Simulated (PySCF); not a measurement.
**Charges calculation of AlCo (part 1 of 2)**

- system: AlCo (2 atoms in the cell)
- method: Kohn-Sham DFT of a periodic cell in Gaussian orbitals, PBEsol, DZVP-MOLOPT-SR/GTH-PBE, spin-polarised (PySCF 2.14.0)

The structure derives from a Materials Project entry. It belongs to a series of runs on one base structure; here: functional = PBEsol.

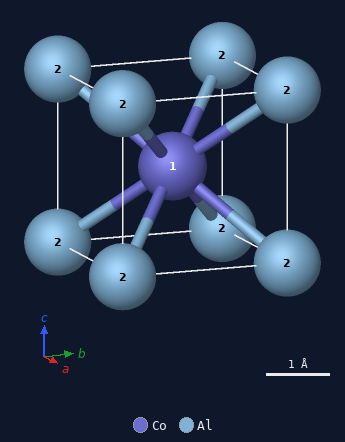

Figure 1. The input geometry (ball-and-stick view of the cell of the calculation, seen slightly off an axis; atoms are numbered from 1 in the order of the input). An atom can appear more than once, as a periodic image. Near neighbours in the periodic cell (some may lie outside the picture): Co has 8 Al at 2.44 Å; Al has 8 Co at 2.44 Å.

Input:
```python
import json
import numpy as np
from pyscf.pbc import gto, scf, dft, df
from pyscf.pbc.tools import pyscf_ase
import spglib
from ase import Atoms
from ase.io import read

conv = read('AlCo.cif')
a, x, z = spglib.find_primitive((conv.cell[:], conv.get_scaled_positions(), conv.numbers), symprec=1e-4)
atoms = Atoms(z, cell=a, scaled_positions=x, pbc=True)
cell = pyscf_ase.cell_from_ase(atoms)
cell.basis = {'Al': 'DZVP-MOLOPT-SR-GTH-q3', 'Co': 'DZVP-MOLOPT-SR-GTH-q17'}
cell.pseudo = {'Al': 'GTH-PBE-q3', 'Co': 'GTH-PBE-q17'}
cell.ke_cutoff = 250  # hartree
cell.exp_to_discard = 0.02
cell.precision = 1e-08
cell.space_group_symmetry = True
cell.symmorphic = False
cell.max_memory = 5880  # MB
cell.verbose = 4
cell.build()

res = {}
kpts = cell.make_kpts([2, 2, 2], space_group_symmetry=True, time_reversal_symmetry=False)
cell.space_group_symmetry = False  # the mesh holds the operations; no search on the supercells of the integral code
mf = dft.KUKS(cell, kpts, xc='pbesol')
mf = mf.multigrid_numint()
mf = mf.smearing(sigma=0.00183747, method='fermi')  # hartree
mf.conv_tol = 1e-07
mf.max_cycle = 60
mf.damp = 0.85
mf.diis_start_cycle = 12

# start: the atomic guess with the open shell of each site polarised
moments = [2.0, 0.0]
shells = ['d', 'p']
dm = mf.get_init_guess()
dm = dm[0] + dm[1]
pop = np.einsum('kij,kji->i', dm, mf.get_ovlp()).real / len(dm)
p = np.zeros(cell.nao)
for i in range(cell.natm):
    idx = [j for j, l in enumerate(cell.ao_labels(fmt=None)) if l[0] == i and l[2][-1] == shells[i]]
    p[idx] = np.clip(moments[i] / max(pop[idx].sum(), 0.1), -1, 1)
w = (p[:, None] + p) / 2
dm0 = np.array([dm * (1 + w) / 2, dm * (1 - w) / 2])

# first stage: moment held at 2 a cell, wide smearing
sigma, tol, cycles = mf.sigma, mf.conv_tol, mf.max_cycle
mf.nelec = (11 * 8, 9 * 8)
mf.fix_spin, mf.sigma, mf.conv_tol, mf.max_cycle = True, 0.01, 1e-4, 20
mf.kernel(dm0)
dm0 = mf.make_rdm1()
mf.fix_spin, mf.sigma, mf.conv_tol, mf.max_cycle = False, sigma, tol, cycles

mf.kernel(dm0)
res.update(converged=bool(mf.converged), e_tot=mf.e_tot, nelec=cell.nelectron, nao=cell.nao, mesh=list(map(int, cell.mesh)), a=cell.lattice_vectors().tolist(), coords=cell.atom_coords().tolist(),
           mo_energy=[[x.tolist() for x in s] for s in mf.mo_energy], mo_occ=[[x.tolist() for x in s] for s in mf.mo_occ])
res.update(e_free=mf.e_free, e_zero=mf.e_zero)
res.update(kpts=kpts.kpts_scaled_ibz.tolist(), weights=kpts.weights_ibz.tolist())
res['parts'] = {k: float(np.real(v)) for k, v in mf.scf_summary.items() if np.isscalar(v)}
json.dump(res, open('results.json', 'w'))
if not mf.converged:
    raise SystemExit('SCF not converged')

print('levels (eV)')
for i, kp in enumerate(res['kpts'][:40]):
    for s in (0, 1):
        print('k %7.4f %7.4f %7.4f %s ' % (*kp, 'ud'[s]), ' '.join('%.3f' % (x * 27.211386) for x in res['mo_energy'][s][i][:18]))

mf = mf.to_khf()  # unfold to the whole mesh
kpts = mf.kpts
# Mulliken populations
dm, s = np.asarray(mf.make_rdm1()), np.asarray(mf.get_ovlp())
sites = cell.aoslice_by_atom()[:, 2:]
pop = np.einsum('skij,kji->si', dm, s).real / len(kpts)
res['moments'] = [(pop[0] - pop[1])[a0:a1].sum() for a0, a1 in sites]
tot = pop[0] + pop[1]
res['mulliken'] = [cell.atom_charge(i) - tot[a0:a1].sum() for i, (a0, a1) in enumerate(sites)]
print('Mulliken charges', np.round(res['mulliken'], 5))
print('Mulliken moments', np.round(res['moments'], 5))
res['meta_lowdin'] = mf.mulliken_meta()[1].tolist()
res['done'] = True
json.dump(res, open('results.json', 'w'))
```

File AlCo.cif:
```
data_AlCo
_cell_length_a 2.81940321
_cell_length_b 2.81940321
_cell_length_c 2.81940321
_cell_angle_alpha 90.00000000
_cell_angle_beta 90.00000000
_cell_angle_gamma 90.00000000
_space_group_name_H-M_alt 'Pm-3m'
_space_group_name_Hall '-P 4 2 3'
_space_group_IT_number 221
loop_
_space_group_symop_operation_xyz
'x,y,z'
'-x,-y,-z'
'-y,x,z'
'y,-x,-z'
'-x,-y,z'
'x,y,-z'
'y,-x,z'
'-y,x,-z'
'x,-y,-z'
'-x,y,z'
'-y,-x,-z'
'y,x,z'
'-x,y,-z'
'x,-y,z'
'y,x,-z'
'-y,-x,z'
'z,x,y'
'-z,-x,-y'
'z,-y,x'
'-z,y,-x'
'z,-x,-y'
'-z,x,y'
'z,y,-x'
'-z,-y,x'
'-z,x,-y'
'z,-x,y'
'-z,-y,-x'
'z,y,x'
'-z,-x,y'
'z,x,-y'
'-z,y,x'
'z,-y,-x'
'y,z,x'
'-y,-z,-x'
'x,z,-y'
'-x,-z,y'
'-y,z,-x'
'y,-z,x'
'-x,z,y'
'x,-z,-y'
'-y,-z,x'
'y,z,-x'
'-x,-z,-y'
'x,z,y'
'y,-z,-x'
'-y,z,x'
'x,-z,y'
'-x,z,-y'
loop_
_atom_site_label
_atom_site_type_symbol
_atom_site_symmetry_multiplicity
_atom_site_Wyckoff_symbol
_atom_site_fract_x
_atom_site_fract_y
_atom_site_fract_z
_atom_site_occupancy
Co1 Co 1 b 0.5000000000 0.5000000000 0.5000000000 1
Al1 Al 1 a 0.0000000000 0.0000000000 0.0000000000 1
```

Machine: 4 threads of AMD EPYC (Zen 3), 189 GiB of memory available, shared host.

Launched with:
```bash
OMP_NUM_THREADS=4 python -u run.py > log
```

Output:
```
Discarded 0 diffused primitive functions, 0 contracted functions

PySCF version 2.14.0

[INPUT] verbose = 4
[INPUT] num. atoms = 2
[INPUT] num. electrons = 20
[INPUT] charge = 0
[INPUT] spin (= nelec alpha-beta = 2S) = 0
[INPUT] symmetry False subgroup None
[INPUT] Mole.unit = angstrom
[INPUT] Symbol           X                Y                Z      unit          X                Y                Z       unit  Magmom
[INPUT]  1 Co     1.409701605000   1.409701605000   1.409701605000 AA    2.663949950810   2.663949950810   2.663949950810 Bohr   0.0
[INPUT]  2 Al     0.000000000000   0.000000000000   0.000000000000 AA    0.000000000000   0.000000000000   0.000000000000 Bohr   0.0

nuclear repulsion = -87.0241685233421
number of shells = 7
number of NR pGTOs = 132
number of NR cGTOs = 39
basis = {'Al': 'DZVP-MOLOPT-SR-GTH-q3', 'Co': 'DZVP-MOLOPT-SR-GTH-q17'}
ecp = {}
lattice vectors  a1 [5.327899902, 0.000000000, 0.000000000]
                 a2 [0.000000000, 5.327899902, 0.000000000]
                 a3 [0.000000000, 0.000000000, 5.327899902]
dimension = 3
low_dim_ft_type = None
Cell volume = 151.241
exp_to_discard = 0.02
rcut = 27.229878652853927 (nimgs = [6 6 6])
precision = 1e-08
pseudo = {'Al': 'GTH-PBE-q3', 'Co': 'GTH-PBE-q17'}
ke_cutoff = 250
    = [39 39 39] mesh (59319 PWs)
[Cell] Point group symbol:  m-3m
time reversal: False
k-points in IBZ                         weights
  0:  0.000000,  0.000000,  0.000000    1/8
  1:  0.500000,  0.000000,  0.000000    3/8
  2:  0.500000,  0.500000,  0.000000    3/8
  3:  0.500000,  0.500000,  0.500000    1/8

******** <class 'pyscf.pbc.scf.smearing.SmearingKsymAdaptedKUKS'> ********
method = SmearingKsymAdaptedKUKS
initial guess = minao
damping factor = 0.85
level_shift factor = 0
DIIS = <class 'pyscf.scf.diis.CDIIS'>
diis_start_cycle = 12
diis_space = 8
diis_damp = 0
SCF conv_tol = 0.0001
SCF conv_tol_grad = None
SCF max_cycles = 20
direct_scf = True
direct_scf_tol = 1e-13

******** PBC SCF flags ********
N kpts (BZ) = 8
N kpts (IBZ) = 4
Exchange divergence treatment (exxdiv) = ewald
    madelung (= occupied orbital energy shift) = 0.26626790404021566
    Total energy shift due to Ewald probe charge = -1/2 * Nelec*madelung = -2.6626790404
DF object = <pyscf.pbc.df.fft.FFTDF object>
number of electrons per unit cell  alpha = 88 beta = 72
XC functionals = pbesol
small_rho_cutoff = 0
Uniform grid, mesh = [39 39 39]
Set gradient conv threshold to 0.01
nelec by numeric integration = [11.0008567   9.00102093]
init E= -147.071616272939
    sigma = 0.01  Optimized mu_alpha = 0.965411102439  entropy = 1.74238310626
    sigma = 0.01  Optimized mu_beta  = 0.812983725766  entropy = 1.74238310626
nelec by numeric integration = [11.  9.]
    Total E(T) = -138.311157919167  Free energy = -138.32858175023  E0 = -138.319869834699
cycle= 1 E= -138.311157919167  delta_E= 8.76  |g|= 15.2  |ddm|= 32.8
    sigma = 0.01  Optimized mu_alpha = 0.655745896215  entropy = 1.1036970887
    sigma = 0.01  Optimized mu_beta  = 0.621265670235  entropy = 1.1036970887
nelec by numeric integration = [11.  9.]
    Total E(T) = -147.040249483008  Free energy = -147.051286453895  E0 = -147.045767968452
cycle= 2 E= -147.040249483008  delta_E= -8.73  |g|= 2.69  |ddm|= 32.4
    sigma = 0.01  Optimized mu_alpha = 0.628091989141  entropy = 1.47091641792
    sigma = 0.01  Optimized mu_beta  = 0.547633565939  entropy = 1.47091641792
nelec by numeric integration = [11.  9.]
    Total E(T) = -147.317832245643  Free energy = -147.332541409822  E0 = -147.325186827732
cycle= 3 E= -147.317832245643  delta_E= -0.278  |g|= 0.631  |ddm|= 1.53
    sigma = 0.01  Optimized mu_alpha = 0.622403378634  entropy = 1.48668843287
    sigma = 0.01  Optimized mu_beta  = 0.529959425306  entropy = 1.48668843287
nelec by numeric integration = [11.  9.]
    Total E(T) = -147.333077461295  Free energy = -147.347944345624  E0 = -147.340510903459
cycle= 4 E= -147.333077461295  delta_E= -0.0152  |g|= 0.207  |ddm|= 0.302
    sigma = 0.01  Optimized mu_alpha = 0.62084490476  entropy = 1.47896022032
    sigma = 0.01  Optimized mu_beta  = 0.525214347369  entropy = 1.47896022032
nelec by numeric integration = [11.  9.]
    Total E(T) = -147.334570209948  Free energy = -147.349359812151  E0 = -147.34196501105
cycle= 5 E= -147.334570209948  delta_E= -0.00149  |g|= 0.121  |ddm|= 0.0891
    sigma = 0.01  Optimized mu_alpha = 0.620300660531  entropy = 1.46839260361
    sigma = 0.01  Optimized mu_beta  = 0.523786030014  entropy = 1.46839260361
nelec by numeric integration = [11.  9.]
    Total E(T) = -147.335040052938  Free energy = -147.349723978974  E0 = -147.342382015956
cycle= 6 E= -147.335040052938  delta_E= -0.00047  |g|= 0.0947  |ddm|= 0.0482
    sigma = 0.01  Optimized mu_alpha = 0.620025140672  entropy = 1.45874306327
    sigma = 0.01  Optimized mu_beta  = 0.523243149211  entropy = 1.45874306327
nelec by numeric integration = [11.  9.]
    Total E(T) = -147.335342343027  Free energy = -147.34992977366  E0 = -147.342636058343
cycle= 7 E= -147.335342343027  delta_E= -0.000302  |g|= 0.0773  |ddm|= 0.0365
    sigma = 0.01  Optimized mu_alpha = 0.619827268766  entropy = 1.45062942015
    sigma = 0.01  Optimized mu_beta  = 0.522946422286  entropy = 1.45062942015
nelec by numeric integration = [11.  9.]
    Total E(T) = -147.335561448053  Free energy = -147.350067742255  E0 = -147.342814595154
cycle= 8 E= -147.335561448053  delta_E= -0.000219  |g|= 0.0633  |ddm|= 0.0293
    sigma = 0.01  Optimized mu_alpha = 0.61965838959  entropy = 1.44391498494
    sigma = 0.01  Optimized mu_beta  = 0.522727381815  entropy = 1.44391498494
nelec by numeric integration = [11.  9.]
    Total E(T) = -147.335723519041  Free energy = -147.350162668891  E0 = -147.342943093966
cycle= 9 E= -147.335723519041  delta_E= -0.000162  |g|= 0.052  |ddm|= 0.0237
    sigma = 0.01  Optimized mu_alpha = 0.619506603179  entropy = 1.43834335413
    sigma = 0.01  Optimized mu_beta  = 0.522541873905  entropy = 1.43834335413
nelec by numeric integration = [11.  9.]
    Total E(T) = -147.335845125253  Free energy = -147.350228558794  E0 = -147.343036842024
cycle= 10 E= -147.335845125253  delta_E= -0.000122  |g|= 0.0427  |ddm|= 0.0193
    sigma = 0.01  Optimized mu_alpha = 0.619369136314  entropy = 1.43368392808
    sigma = 0.01  Optimized mu_beta  = 0.522378241931  entropy = 1.43368392808
nelec by numeric integration = [11.  9.]
    Total E(T) = -147.335937785016  Free energy = -147.350274624297  E0 = -147.343106204657
cycle= 11 E= -147.335937785016  delta_E= -9.27e-05  |g|= 0.0351  |ddm|= 0.0157
    sigma = 0.01  Optimized mu_alpha = 0.618537066405  entropy = 1.41152445409
    sigma = 0.01  Optimized mu_beta  = 0.521395077007  entropy = 1.41152445409
nelec by numeric integration = [11.  9.]
    Total E(T) = -147.336269598995  Free energy = -147.350384843536  E0 = -147.343327221265
cycle= 12 E= -147.336269598995  delta_E= -0.000332  |g|= 0.00916  |ddm|= 0.0854
    sigma = 0.01  Optimized mu_alpha = 0.618303523007  entropy = 1.40437530725
    sigma = 0.01  Optimized mu_beta  = 0.521205575454  entropy = 1.40437530725
nelec by numeric integration = [11.  9.]
    Total E(T) = -147.336347220008  Free energy = -147.350390973081  E0 = -147.343369096545
cycle= 13 E= -147.336347220008  delta_E= -7.76e-05  |g|= 0.00252  |ddm|= 0.0308
    sigma = 0.01  Optimized mu_alpha = 0.618394339733  entropy = 1.40418568406
    sigma = 0.01  Optimized mu_beta  = 0.521321609287  entropy = 1.40418568406
nelec by numeric integration = [11.  9.]
    Total E(T) = -147.336349527058  Free energy = -147.350391383898  E0 = -147.343370455478
Extra cycle  E= -147.336349527058  delta_E= -2.31e-06  |g|= 0.00134  |ddm|= 0.00879
converged SCF energy = -147.336349527058
```
